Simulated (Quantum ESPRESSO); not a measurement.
# CdTe (F-43m) in Quantum ESPRESSO: reference runs

Reference runs on CdTe: the cell as given.

Program: Quantum ESPRESSO 7.5. These are calculated values, not measurements. Logs are shortened: lines on timing, memory, paths and dates and some standing lists are left out, and cuts for length are marked.

**Measured values to compare with.**

A printed reference work, data compilation reports, for a bulk crystal of CdTe at 0 K: band gap 1.607 eV.

How close the calculation comes is told below.

## (1) Starting point

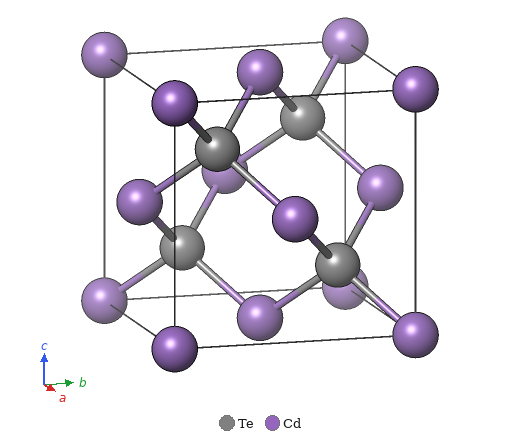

The structure, seen slightly off an axis (tellurium grey, cadmium purple).

## (2) Single point, PBEsol

pw.in

```
&CONTROL
  calculation = 'scf'
  prefix = 'pwscf'
  outdir = './tmp'
  pseudo_dir = './pseudo'
  tprnfor = .true.
  tstress = .true.
  disk_io = 'low'
/
&SYSTEM
  ibrav = 0
  nat = 2
  ntyp = 2
  ecutwfc = 45
  ecutrho = 360
  nbnd = 15
  occupations = 'smearing'
  smearing = 'fd'
  degauss = 0.00367493
/
&ELECTRONS
  conv_thr = 4d-10
  electron_maxstep = 120
  mixing_beta = 0.5
/
ATOMIC_SPECIES
Te   127.6000 te_pbesol_v1.uspp.F.UPF
Cd   112.4140 cd_pbesol_v1.uspp.F.UPF
CELL_PARAMETERS angstrom
   0.0000000000    3.2050000000    3.2050000000
   3.2050000000    0.0000000000    3.2050000000
   3.2050000000    3.2050000000    0.0000000000
ATOMIC_POSITIONS crystal
Te     0.7500000000    0.7500000000    0.7500000000
Cd     0.0000000000    0.0000000000    0.0000000000
K_POINTS automatic
7 7 7 0 0 0
```

pp_density.in

```
&INPUTPP
  prefix = 'pwscf'
  outdir = './tmp'
  filplot = 'density.dat'
  plot_num = 0
/
&PLOT
  nfile = 1
  filepp(1) = 'density.dat'
  iflag = 3
  output_format = 6
  fileout = 'density.cube'
/
```

pp_potential.in

```
&INPUTPP
  prefix = 'pwscf'
  outdir = './tmp'
  filplot = 'potential.dat'
  plot_num = 11
/
&PLOT
  nfile = 1
  filepp(1) = 'potential.dat'
  iflag = 3
  output_format = 6
  fileout = 'potential.cube'
/
```

Potentials or basis: GBRV 1.5 PBEsol.

Launch:

```bash
> OMP_NUM_THREADS=1 mpirun -n 2 pw.x -nk 2 -in pw.in > pw.out
> OMP_NUM_THREADS=1 mpirun -n 1 pp.x -in pp_density.in > pp_density.out
> OMP_NUM_THREADS=1 mpirun -n 1 pp.x -in pp_potential.in > pp_potential.out
```

pw.out:

```text
This program is part of the open-source Quantum ESPRESSO suite
     for quantum simulation of materials; please cite
[... 13 lines left out ...]
     --------------------
     sticks:   dense  smooth     PW     G-vecs:    dense   smooth      PW
     Sum        1813     913    271                51253    18149    2975

     Using Slab Decomposition

     bravais-lattice index     =            0
     lattice parameter (alat)  =       8.5653  a.u.
     unit-cell volume          =     444.3352 (a.u.)^3
     number of atoms/cell      =            2
     number of atomic types    =            2
     number of electrons       =        18.00
     number of Kohn-Sham states=           15
     kinetic-energy cutoff     =      45.0000  Ry
     charge density cutoff     =     360.0000  Ry
     scf convergence threshold =      4.0E-10
     mixing beta               =       0.5000
     number of iterations used =            8  plain     mixing
     Exchange-correlation= SLA  PW   PSX  PSC
                           (   1   4  10   8   0   0   0)

     celldm(1)=   8.565287  celldm(2)=   0.000000  celldm(3)=   0.000000
     celldm(4)=   0.000000  celldm(5)=   0.000000  celldm(6)=   0.000000

     crystal axes: (cart. coord. in units of alat)
               a(1) = (   0.000000   0.707107   0.707107 )
               a(2) = (   0.707107   0.000000   0.707107 )
               a(3) = (   0.707107   0.707107   0.000000 )

     reciprocal axes: (cart. coord. in units 2 pi/alat)
               b(1) = ( -0.707107  0.707107  0.707107 )
               b(2) = (  0.707107 -0.707107  0.707107 )
               b(3) = (  0.707107  0.707107 -0.707107 )

     PseudoPot. # 1 for Te read from file:
     te_pbesol_v1.uspp.F.UPF
     Pseudo is Ultrasoft + core correction, Zval =  6.0
     Generated by new atomic code, or converted to UPF format
     Using radial grid of  891 points,  5 beta functions with:
                l(1) =   0
                l(2) =   0
                l(3) =   1
                l(4) =   1
                l(5) =   2
     Q(r) pseudized with  6 coefficients,  rinner =    1.800   1.800   1.800
                                                       1.800   1.800

     PseudoPot. # 2 for Cd read from file:
     cd_pbesol_v1.uspp.F.UPF
     Pseudo is Ultrasoft + core correction, Zval = 12.0
     Generated by new atomic code, or converted to UPF format
     Using radial grid of  889 points,  6 beta functions with:
                l(1) =   0
                l(2) =   0
                l(3) =   1
                l(4) =   1
                l(5) =   2
                l(6) =   2
     Q(r) pseudized with  6 coefficients,  rinner =    1.000   1.000   1.000
                                                       1.000   1.000

     atomic species   valence    mass     pseudopotential
     Te                6.00   127.60000     Te( 1.00)
     Cd               12.00   112.41400     Cd( 1.00)

     24 Sym. Ops. (no inversion) found

   Cartesian axes

     site n.     atom                  positions (alat units)
         1        Te     tau(   1) = (   1.0606602   1.0606602   1.0606602  )
         2        Cd     tau(   2) = (   0.0000000   0.0000000   0.0000000  )

     number of k points=    20  Fermi-Dirac smearing, width (Ry)=  0.0037
                       cart. coord. in units 2pi/alat
        k(    1) = (   0.0000000   0.0000000   0.0000000), wk =   0.0058309
        k(    2) = (   0.1010153   0.1010153  -0.1010153), wk =   0.0466472
        k(    3) = (   0.2020305   0.2020305  -0.2020305), wk =   0.0466472
        k(    4) = (   0.3030458   0.3030458  -0.3030458), wk =   0.0466472
        k(    5) = (   0.2020305  -0.0000000   0.0000000), wk =   0.0349854
        k(    6) = (   0.3030458   0.1010153  -0.1010153), wk =   0.1399417
[... 12 lines left out ...]
        k(   19) = (  -0.1010153  -0.5050763   0.7071068), wk =   0.1399417
        k(   20) = (   0.0000000  -0.4040610   0.6060915), wk =   0.1399417

     Dense  grid:    51253 G-vectors     FFT dimensions: (  54,  54,  54)

     Smooth grid:    18149 G-vectors     FFT dimensions: (  40,  40,  40)

     Initial potential from superposition of free atoms

     starting charge      17.4998, renormalised to      18.0000

     negative rho (up, down):  1.963E-02 0.000E+00
     Starting wfcs are   13 randomized atomic wfcs +    2 random wfcs

     Self-consistent Calculation

     iteration #  1     ecut=    45.00 Ry     beta= 0.50
     Davidson diagonalization with overlap
     ethr =  1.00E-02,  avg # of iterations =  6.2

     Threshold (ethr) on eigenvalues was too large:
     Diagonalizing with lowered threshold

     Davidson diagonalization with overlap
     ethr =  4.75E-04,  avg # of iterations =  1.9

     negative rho (up, down):  1.920E-02 0.000E+00
[... 85 lines left out ...]
     iteration # 11     ecut=    45.00 Ry     beta= 0.50
     Davidson diagonalization with overlap
     ethr =  3.61E-12,  avg # of iterations =  2.0

     negative rho (up, down):  1.997E-02 0.000E+00

     End of self-consistent calculation

          k = 0.0000 0.0000 0.0000 (  2229 PWs)   bands (ev):

    -6.0093  -2.9261  -2.9261  -2.9261  -2.6353  -2.6353   5.4249   5.4249
     5.4249   6.1711   9.8955   9.8955   9.8955  12.9869  14.8952

          k = 0.1010 0.1010-0.1010 (  2247 PWs)   bands (ev):
[... 11 lines left out ...]
    -5.5850  -2.8579  -2.8579  -2.6231  -2.6231  -2.3307   0.9282   4.6163
     4.6163   7.1792  10.5244  10.5244  12.3487  13.8340  15.3578

          k = 0.2020-0.0000 0.0000 (  2253 PWs)   bands (ev):

    -5.8984  -2.8943  -2.8943  -2.8669  -2.6444  -2.6273   3.9048   4.9066
     4.9066   7.7036   9.1295  10.6767  10.6767  12.8279  14.4222

          k = 0.3030 0.1010-0.1010 (  2260 PWs)   bands (ev):
[... 21 lines left out ...]
    -5.8073  -2.8918  -2.8766  -2.7641  -2.6444  -2.6230   2.9751   4.3528
     5.1511   7.8949   9.8674  10.3601  10.8403  13.2003  14.1816

          k = 0.4041-0.0000 0.0000 (  2273 PWs)   bands (ev):

    -5.6486  -2.8174  -2.8174  -2.7467  -2.6093  -2.5600   2.2693   4.0386
     4.0386   8.1579   8.6131  12.3361  12.3581  12.3581  15.5764

          k = 0.5051 0.1010-0.1010 (  2269 PWs)   bands (ev):
[... 6 lines left out ...]
    -5.4635  -2.8117  -2.7854  -2.6758  -2.6170  -2.1095   1.0122   2.8210
     3.9042   8.2882  10.1739  11.9978  12.3321  13.8456  15.2920

          k = 0.0000-0.4041 0.4041 (  2279 PWs)   bands (ev):

    -5.5109  -2.8254  -2.8144  -2.6474  -2.6365  -2.2199   1.2566   2.8077
     4.3043   8.5284  10.5519  11.6001  11.6352  13.8345  14.1056

          k = 0.6061-0.0000 0.0000 (  2265 PWs)   bands (ev):

    -5.4538  -2.7558  -2.7497  -2.7497  -2.5949  -2.2019   1.0875   3.4852
     3.4852   7.8131   8.1098  13.8967  14.2538  14.2538  16.1826

          k =-0.0000-0.6061 0.6061 (  2272 PWs)   bands (ev):

    -5.4282  -2.7786  -2.7489  -2.7177  -2.6008  -2.0843   0.9344   3.0238
     3.5268   7.9847   8.7177  13.4177  13.8556  14.3366  16.0312

          k = 0.4041 0.2020 0.0000 (  2264 PWs)   bands (ev):

    -5.6052  -2.8379  -2.8262  -2.6875  -2.6178  -2.4603   1.8392   3.5118
     4.3080   8.7738   9.3261  10.6782  12.1868  13.3952  15.9709

          k =-0.2020-0.4041 0.6061 (  2257 PWs)   bands (ev):
[... 6 lines left out ...]
    -5.4494  -2.7819  -2.7794  -2.6988  -2.6093  -2.1227   1.0806   3.0904
     3.3753   8.7942   8.9232  11.7510  13.4637  14.5027  16.3464

          k = 0.0000-0.4041 0.6061 (  2261 PWs)   bands (ev):

    -5.4383  -2.7974  -2.7796  -2.6702  -2.6264  -2.0448   1.0254   2.7127
     3.4511   9.0461  10.1785  11.3075  12.0803  14.4029  15.7270

     the Fermi energy is     5.8285 ev

!    total energy              =    -140.97387492 Ry
     estimated scf accuracy    <          7.8E-11 Ry
     smearing contrib. (-TS)   =      -0.00000039 Ry
     internal energy E=F+TS    =    -140.97387453 Ry

     The total energy is F=E-TS. E is the sum of the following terms:
     one-electron contribution =     -45.12764537 Ry
     hartree contribution      =      35.24923274 Ry
     xc contribution           =     -53.43156908 Ry
     ewald contribution        =     -77.66389282 Ry

     convergence has been achieved in  11 iterations

     negative rho (up, down):  1.997E-02 0.000E+00

     Forces acting on atoms (cartesian axes, Ry/au):

     atom    1 type  1   force =     0.00000000   -0.00000000   -0.00000000
     atom    2 type  2   force =     0.00000000    0.00000000   -0.00000000

     Total force =     0.000000     Total SCF correction =     0.000000

     Computing stress (Cartesian axis) and pressure

     negative rho (up, down):  1.997E-02 0.000E+00
          total   stress  (Ry/bohr**3)                   (kbar)     P=       19.82
   0.00013470   0.00000000   0.00000000           19.82        0.00        0.00
   0.00000000   0.00013470   0.00000000            0.00       19.82        0.00
   0.00000000   0.00000000   0.00013470            0.00        0.00       19.82

=------------------------------------------------------------------------------=
   JOB DONE.
=------------------------------------------------------------------------------=
```

It took 15 s on 2 MPI ranks of Arm Neoverse V2, shared host; peak memory 0.3 GiB.

What came out:

| Item | Value |
| --- | --- |
| Free energy | -1918.0473 eV |
| Pressure | 2.0 GPa |
| Band gap on the k mesh | 0.75 eV, direct |

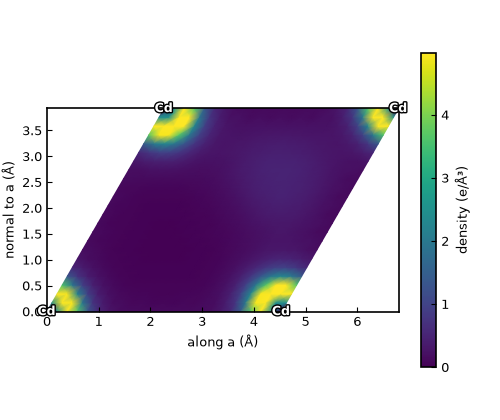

Electron density as the program wrote it (valence pseudo-density) in the ac plane at y = 0.000 (fractional), which holds Cd.

Caveat: spin-orbit coupling is left out, which moves the levels of the heavy elements.

## (3) Comparison with measurements

Step 2. A measured gap of CdTe is 1.607 eV (0 K; a printed reference work, data compilation); the calculated 0.75 eV misses it by -0.86 eV. Spin-orbit coupling on Cd, Te is left out. The value is that of PBEsol, without temperature or zero-point motion. Semilocal functionals fall short of measured gaps as a rule.
